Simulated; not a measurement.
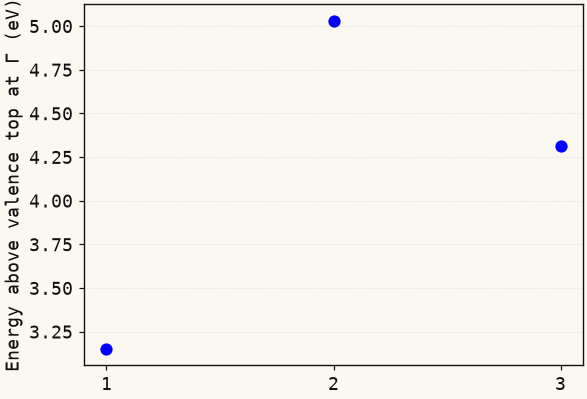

Lowest conduction level at Γ, counted from the valence-band top at Γ, by several methods on one cell of rocksalt YN, space group Fm-3m (No. 225), 2 atoms in the primitive cell, relaxed; cubic a = 4.883 Å. All runs are without spin-orbit coupling and carry no moments. The smallest gap lies off these points.

Which column is which method? They are BLYP, PBE0 and HSE06.

1 is BLYP; 2 is PBE0; 3 is HSE06.

| method | program | Γ (eV) |
| --- | --- | --- |
| BLYP | unnamed code | 3.15 |
| HSE06 | unnamed code | 4.31 |
| PBE0 | unnamed code | 5.03 |

Settings. BLYP: BLYP with D4 dispersion, built-in PAW, 9×9×9 k mesh, 420 eV cutoff, Fermi-Dirac smearing of 0.05 eV. HSE06: built-in PAW, 5×5×5 k mesh, 420 eV cutoff, Fermi-Dirac smearing of 0.05 eV. PBE0: built-in PAW, 5×5×5 k mesh, 420 eV cutoff, Fermi-Dirac smearing of 0.05 eV.

These are three of the 5 methods that were run on this cell. The PAW data sets were made with another functional. HSE06 and PBE0: the k mesh is coarse, so the values aren't converged, least of all with exact exchange. LDA, GGA and most meta-GGA functionals understate gaps. Over all k points computed the smallest gap is 0.39 eV in BLYP, 1.29 eV in HSE06 and 1.97 eV in PBE0, and a mesh with an odd division can miss a smaller one.

Wall time of the runs with 2 atoms in the input: BLYP+D4 cell relaxation, 2.5 s on 2 threads of Arm Neoverse V2; HSE06 cell relaxation, 35 s on one NVIDIA H100 GPU, with 2 threads of AMD EPYC 7R13 (Zen 3); PBE0 cell relaxation, 36 s on one NVIDIA H100 GPU, with 2 threads of AMD EPYC 7R13 (Zen 3). This isn't a like-for-like benchmark. The hosts were shared with other jobs. The program was a development build.
